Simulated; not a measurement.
Run report: Ga16N16F (charge −1), geometry relaxation (part 3 of 3)

The same run, continued: Ga16N16F (defect cell, 33 atoms in the cell, total charge −1); DFT PBE, scalar-relativistic, plane waves, PAW, no spin polarisation; cutoff 420 eV, 2×2×2 k-mesh, Gaussian smearing of 0.01 eV. The structure derives from a Materials Project entry. It belongs to a series of runs on one base structure; here: F interstitial, charge -1, atoms relaxed at the host's cell.

**Output, continued**
```
  k-point 3: bands = ["-14.9326", "-6.0676", "-5.6724", "-5.6325", "-5.6323", "-5.5464", "-5.4733", "-5.4730", "-5.4716", "-5.4456", "-5.4034", "-5.3411", "-5.3081", "-5.3080", "-5.2813", "-5.2614", "-5.2543", "-4.0409", "-4.0409", "-4.0235", "-3.9816", "-3.9816", "-3.9673", "-3.9548", "-3.9548", "-3.9529", "-3.9455", "-3.9421", "-3.9413", "-3.9413", "-3.9386", "-3.9356", "-3.9319", "-3.9312", "-3.9311", "-3.9288", "-3.9284", "-3.9283", "-3.9283", "-3.9226",
      "-3.9226", "-3.9182", "-3.8959", "-3.8667", "-3.8667", "-3.8584", "-3.8555", "-3.8318", "-3.8318", "-3.8304", "-3.8226", "-3.8214", "-3.8073", "-3.8073", "-3.7986", "-3.7797", "-3.7755", "-3.7754", "-3.7640", "-3.7597", "-3.7576", "-3.7576", "-3.7543", "-3.7433", "-3.7433", "-3.7345", "-3.7292", "-3.7273", "-3.7273", "-3.7228", "-3.7218", "-3.7187", "-3.7187", "-3.7179", "-3.7156", "-3.7119", "-3.7118", "-3.7077", "-3.6897", "-3.6897",
      "-3.6894", "-3.6804", "-3.3473", "-3.3022", "-3.3022", "-3.1367", "-2.6448", "-2.6175", "-2.6050", "-2.6050", "-2.4225", "-2.0944", "-2.0943", "-2.0759", "-1.9654", "-1.8629", "-1.8564", "2.4609", "2.5011", "2.5013", "3.1915", "3.1918", "3.1919", "3.6004", "3.6005", "3.6723", "3.7382", "4.2483", "4.4317", "4.4318", "4.9613", "5.2829", "5.2979", "5.2980", "5.3955", "5.4522", "5.8710", "5.8712", "6.0006", "6.3570",
      "6.6181", "6.6527", "6.6529", "7.1954", "7.1956", "7.2334", "7.3245", "7.3529", "7.3530", "7.3772", "7.5464", "7.5844", "7.5846", "7.6786", "7.9625", "7.9626", "8.0746", "8.3167", "8.4099", "8.4399", "8.4401", "8.5440", "8.6058", "8.7689", "8.7690", "8.8089", "9.1259", "9.1260", "12.6007", "13.4222", "13.9392", "14.4956", "14.4961", "14.5851", "14.6057", "14.6793", "14.8957", "14.9643", "14.9828", "14.9831",
      "15.8370", "15.8375", "15.9490", "16.0525", "16.4452", "16.4453", "16.7182", "16.7843", "16.9578", "16.9579", "16.9929", "17.0966", "17.1991", "17.1996", "17.2017", "17.3506", "17.5716", "17.5720", "18.3282", "18.8730", "19.0046"]
--- Relaxed structure (6 steps of the walk, 6 accepted, 0 SCFs on fresh bases) ---
  F+E_penalty+E_count = -67481.32831839 eV   max|allowed force component| = 5.817e-3 eV/Å
  atoms:
    - { symbol: Ga, position: [0.7485333748734234, 0.5003875899028136, 0.7557374043583449] }
    - { symbol: Ga, position: [0.00034630399651254615, 0.5003984537291025, 0.5039314637357332] }
    - { symbol: Ga, position: [0.7477358559934804, 0.7505477171342989, 0.5031129746423749] }
    - { symbol: Ga, position: [0.2530710886966984, 0.5003945894409231, 0.2585686099707224] }
    - { symbol: Ga, position: [0.00035697452106073224, 0.7530034348749681, 0.25848549720631886] }
    - { symbol: Ga, position: [0.750186177092357, -0.002448028604223995, 0.25288679507174094] }
    - { symbol: Ga, position: [0.5031855832825979, 0.5003901995335591, 0.008428203316883032] }
    - { symbol: Ga, position: [0.2521973148178001, 0.7522112473744273, 0.007556662028029182] }
    - { symbol: Ga, position: [0.00036306682794679055, 0.0031810718323944196, 0.0083888848807591] }
    - { symbol: Ga, position: [0.7477344668004693, 0.24774193771831599, 0.00587562413981596] }
    - { symbol: Ga, position: [0.5031147404248504, 0.7530213370997724, 0.7557384268111265] }
    - { symbol: Ga, position: [0.2530228017438576, 0.003203719359487045, 0.7557476717069368] }
    - { symbol: Ga, position: [0.00031317278842885043, 0.2485287104182365, 0.7557074391471301] }
    - { symbol: Ga, position: [0.4975197779003536, -0.002426759388405866, 0.5055773702428852] }
    - { symbol: Ga, position: [0.25044634045503594, 0.24770981078789106, 0.5030805362614073] }
    - { symbol: Ga, position: [0.49762382039742425, 0.25028709030649504, 0.25300676776336534] }
    - { symbol: N, position: [0.00032777012430967867, 0.7625180465505388, 0.017854394062217005] }
    - { symbol: N, position: [0.2624751450965709, 0.7625336637627788, 0.7557032941000434] }
    - { symbol: N, position: [0.000361802315257842, -0.002303754680456349, 0.7557460378767986] }
    - { symbol: N, position: [0.5003834141079337, 0.7504144981131688, 0.505777310451866] }
    - { symbol: N, position: [0.25031452555549305, 0.00036024754766200706, 0.505701211451661] }
    - { symbol: N, position: [0.00028458859235444556, 0.23819153350299802, 0.4935102111733747] }
    - { symbol: N, position: [0.7503843337720563, 0.7503906193020693, 0.2557435168295651] }
    - { symbol: N, position: [0.5030274971746989, 0.0030548218761617674, 0.2584156605182796] }
    - { symbol: N, position: [0.25038903321564115, 0.2503756006715617, 0.25578472275436714] }
    - { symbol: N, position: [0.0003985936299105014, 0.5003954042808471, 0.2530748233374911] }
    - { symbol: N, position: [0.750325587242815, 0.00036414734248840785, 0.00569795308927451] }
    - { symbol: N, position: [0.5004177487027434, 0.25038945823934594, 0.005782818401428094] }
    - { symbol: N, position: [0.26251753186950205, 0.500316813099796, 0.017899538483446095] }
    - { symbol: N, position: [0.7381372043561804, 0.23821194113715224, 0.7556934497319361] }
    - { symbol: N, position: [0.49765518086781435, 0.5003736279718112, 0.755744260705707] }
    - { symbol: N, position: [0.7382640185519427, 0.5004402699678727, 0.493653938541765] }
    - { symbol: F, position: [0.0003986713124782826, 0.500392325594148, -0.24421886559279393] }
```

**Trajectory as extended XYZ (Å, eV, eV/Å), 3 of the 6 frames kept, from step=1 to step=6**
```
33
Lattice="-4.5485 -4.5485 4.5485 4.5485 4.5485 4.5485 -4.5485 4.5485 -4.5485" Properties=species:S:1:pos:R:3:forces:R:3 step=1 energy=-67479.69002
Ga   -4.6235    2.3088    2.2706    0.2498  -0.3296   0.0627
Ga   -0.0495    4.5813   -0.0314   -0.0401   0.1189  -0.2330
Ga   -2.2921    2.2767    4.4973    0.3749  -0.2239  -0.0987
Ga   -0.0800    2.3456    2.2098    1.0692  -0.7996   1.3848
Ga    2.2601    4.5569    2.2691    0.0795   0.4209  -0.5220
Ga   -4.5118   -2.3197    2.2356   -0.1087  -0.1591  -0.3271
Ga   -0.0635   -0.0141    4.5688    0.7253   1.5887  -0.9145
Ga    2.2824    2.3785    4.6519   -1.0946  -0.4813  -1.2697
Ga   -0.0082    0.0662   -0.0201    0.2720   0.2545   0.3234
Ga   -2.3053   -2.2561    4.4919    0.5595  -0.2040   0.0629
Ga   -2.2892    4.5769    2.2470    0.0371  -0.1937   0.1602
Ga   -4.5567    2.3076   -2.2617    0.0382   0.0859   0.0715
Ga   -2.0066    4.3066   -2.5555   -0.4091   1.3871   1.1360
Ga   -4.5116    0.0150   -0.0992    0.0927  -0.3911  -0.1527
Ga   -2.2906    2.2733   -0.0311   -0.0559   0.0722   0.0395
Ga   -2.2881    0.0616    2.2822   -0.0327   0.0560   0.0631
N     3.4382    3.5560    3.4130   -0.3556  -0.6364   0.0776
N    -1.1363    5.7332    1.1937    0.3494  -0.0727   0.4593
N    -3.4330    3.4437   -3.4326   -0.1744  -0.3422  -0.3650
N    -1.1798    3.4478    3.3846   -0.6384   0.8196  -0.2341
N    -3.4013    1.1655   -1.1854   -0.0694  -0.0533   0.0402
N    -1.0869    3.2850   -1.1683    0.1402  -0.3523   0.0598
N    -1.1797    1.1641    5.6684   -0.6551  -0.3057   0.8038
N    -3.4433   -1.0467    1.1739    0.2230   0.3022   0.3714
N    -1.1577    1.1661    1.1223   -0.2270  -0.0584  -0.2895
N     1.1562    3.4149    1.0802   -0.5146   0.3995   0.3200
N    -3.4014   -3.4058    3.3862   -0.0339   0.0446  -0.0156
N    -1.1575   -1.0982    3.3865   -0.1926  -0.3330  -0.0467
N     0.7870    1.4672    3.6752   -0.9292  -0.5990  -0.4737
N    -5.5999    1.1516    0.9716   -0.6051   0.2127  -0.1899
N    -3.4189    3.4316    1.1033   -0.0242  -0.2480   0.2321
N    -3.4338    1.1760    3.3971    0.0728   0.0914   0.0028
F     2.9541    1.0664    3.3475    1.8774  -0.0709  -0.5391
33
Lattice="-4.5485 -4.5485 4.5485 4.5485 4.5485 4.5485 -4.5485 4.5485 -4.5485" Properties=species:S:1:pos:R:3:forces:R:3 step=3 energy=-67480.91079
Ga   -4.5729    2.3063    2.2506   -0.0701  -0.0681   0.0280
Ga   -0.0209    4.5817   -0.0229   -0.1509  -0.0160  -0.0122
Ga   -2.2696    2.2885    4.5146   -0.0847   0.0603   0.0525
Ga   -0.0667    2.3023    2.2521    0.1221   0.0524   0.1622
Ga    2.2444    4.5683    2.2720    0.1004   0.1101  -0.1667
Ga   -4.5451   -2.3041    2.2299   -0.1075   0.0554   0.0716
Ga   -0.0580    0.0230    4.5310    0.0034   0.2603  -0.0500
Ga    2.2420    2.3234    4.5734   -0.1956  -0.0667  -0.3725
Ga   -0.0195    0.0593   -0.0214    0.0603   0.0287   0.1169
Ga   -2.3136   -2.2451    4.5097    0.3228  -0.1304   0.0100
Ga   -2.3062    4.5908    2.2529    0.1361  -0.0553   0.0449
Ga   -4.5620    2.3094   -2.2551   -0.0456   0.0184  -0.0772
Ga   -2.1620    4.4535   -2.4168   -0.6524   0.7688   0.7150
Ga   -4.5476    0.0088   -0.0728   -0.0612   0.0223  -0.0044
Ga   -2.3006    2.2810   -0.0293    0.1014   0.0321  -0.0040
Ga   -2.2802    0.0452    2.2693    0.0002  -0.0188  -0.0155
N     3.4193    3.5330    3.3996   -0.2375   0.0293   0.0267
N    -1.1374    5.7321    1.2111   -0.0573  -0.1098   0.1874
N    -3.4402    3.4390   -3.4349   -0.0648  -0.2520  -0.2299
N    -1.1934    3.4621    3.3761    0.0627  -0.0675   0.0512
N    -3.4246    1.1593   -1.1633    0.0156   0.0149  -0.0012
N    -1.1147    3.3035   -1.1680   -0.0714  -0.0885   0.0572
N    -1.1934    1.1506    5.6839    0.0619  -0.0053  -0.0197
N    -3.4378   -1.0731    1.1519   -0.0745  -0.0676  -0.0512
N    -1.1681    1.1672    1.1124   -0.0652  -0.0465  -0.0069
N     1.1212    3.4187    1.1204   -0.1134   0.1265   0.1005
N    -3.4236   -3.3865    3.3906   -0.0285  -0.0441  -0.0478
N    -1.1690   -1.1093    3.3936   -0.0568  -0.0189  -0.0080
N     0.9063    1.2745    3.4962    0.3503  -0.5517  -0.4601
N    -5.6590    1.1597    0.9848   -0.2252   0.0995  -0.1703
N    -3.4255    3.4512    1.0921    0.0078  -0.0752   0.1129
N    -3.3782    1.1759    3.3977    0.1918  -0.0310  -0.0636
F     3.2283    1.1331    3.3612    0.8252   0.0352   0.0248
33
Lattice="-4.5485 -4.5485 4.5485 4.5485 4.5485 4.5485 -4.5485 4.5485 -4.5485" Properties=species:S:1:pos:R:3:forces:R:3 step=6 energy=-67481.32832
Ga   -4.5661    2.3088    2.2432   -0.0008  -0.0002  -0.0002
Ga   -0.0176    4.5666   -0.0145   -0.0013  -0.0015  -0.0001
Ga   -2.2756    2.3012    4.5265    0.0031  -0.0013  -0.0013
Ga   -0.0511    2.3010    2.2510    0.0004  -0.0011  -0.0010
Ga    2.2477    4.5991    2.2509    0.0009   0.0027   0.0006
Ga   -4.5736   -2.2731    2.2508   -0.0018   0.0009   0.0007
Ga   -0.0510    0.0256    4.5264    0.0008  -0.0004  -0.0026
Ga    2.2399    2.3087    4.5342    0.0012  -0.0018  -0.0037
Ga   -0.0253    0.0510   -0.0220   -0.0026   0.0020  -0.0022
Ga   -2.3009   -2.2475    4.5012    0.0008  -0.0013  -0.0006
Ga   -2.3008    4.5742    2.2760    0.0012  -0.0001   0.0015
Ga   -4.5738    2.3012   -2.2721   -0.0023  -0.0019   0.0012
Ga   -2.3083    4.5663   -2.3055    0.0013   0.0015   0.0024
Ga   -4.5736    0.0256   -0.0477   -0.0019   0.0009  -0.0003
Ga   -2.3007    2.2758   -0.0224   -0.0003  -0.0001   0.0000
Ga   -2.2758    0.0258    2.2511    0.0019   0.0001  -0.0001
N     3.3856    3.5480    3.3886   -0.0015   0.0033   0.0015
N    -1.1628    5.7118    1.2249   -0.0025   0.0012   0.0028
N    -3.4496    3.4254   -3.4463    0.0011   0.0019   0.0028
N    -1.1633    3.4378    3.3887    0.0003  -0.0027   0.0001
N    -3.4371    1.1633   -1.1600   -0.0020   0.0018  -0.0003
N    -1.1626    3.3268   -1.1600   -0.0032   0.0015   0.0004
N    -1.1632    1.1633    5.6630   -0.0004   0.0007  -0.0018
N    -3.4495   -1.0987    1.1265    0.0004  -0.0012   0.0001
N    -1.1635    1.1634    1.1143    0.0032  -0.0013   0.0015
N     1.1231    3.4253    1.1267    0.0002  -0.0005  -0.0020
N    -3.4371   -3.3853    3.3886   -0.0022  -0.0003   0.0018
N    -1.1636   -1.1109    3.3887    0.0032   0.0010  -0.0014
N     1.0002    1.1630    3.3883    0.0014   0.0021   0.0031
N    -5.7112    1.1634    1.0036   -0.0033   0.0000   0.0005
N    -3.4251    3.4499    1.1020   -0.0005  -0.0012   0.0005
N    -3.3271    1.1636    3.3888    0.0058  -0.0024  -0.0023
F     3.3850    1.1634    3.3887   -0.0007  -0.0022  -0.0018
```

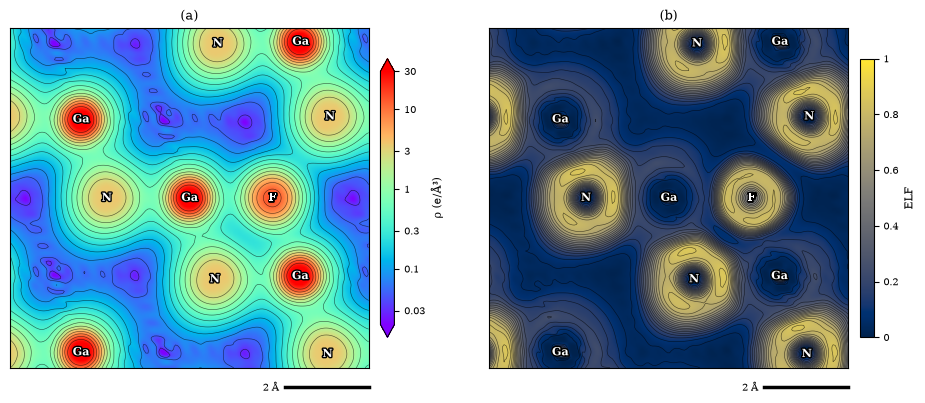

Fig. 1: (a) valence pseudo-density; (b) ELF on the (010) plane of the calculation cell. Ga–N (1.92 Å): the density is about 0.79 e/Å³ at the midpoint; the ELF is about 0.50 at the midpoint. Ga–F (1.98 Å): ρ at the midpoint is about 0.52 e/Å³; the ELF is about 0.15 at the midpoint. Ga–N (1.98 Å): the density is about 0.74 e/Å³ at the midpoint; the ELF is about 0.45 at the midpoint. Ga–N (2.04 Å): the density is about 0.66 e/Å³ at the midpoint; the ELF is about 0.45 at the midpoint. Away from the nuclei the density in this plane falls to 0.01 e/Å³ at its lowest. The fields are those of the smooth PAW valence density.

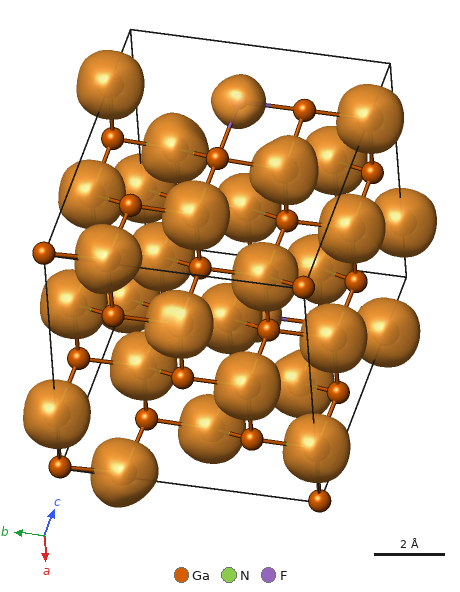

Fig. 2: Isosurface of the ELF at 0.6 (orange), seen at an oblique angle. Only the valence region is drawn (cores and ρ < 0.01 e/Å³ removed). Sticks mark near contacts. The outline is the calculation cell. Values along some short contacts: Ga–N (1.92 Å): the ELF is about 0.50 at the midpoint. Ga–F (1.98 Å): the ELF is about 0.15 at the midpoint.

Time and hardware: the PBE relaxation behind this (33 atoms in its input) took 2.8 min on 4 threads of Arm Neoverse N1, with a peak memory of 1.5 GiB. The command was `dft run input.yaml --threads 4 --pin off --max-ram 10240MiB --backend cpu --events-out ev --progress --plain --runs-dir out`. The machine was shared with other jobs. The program was a development build.
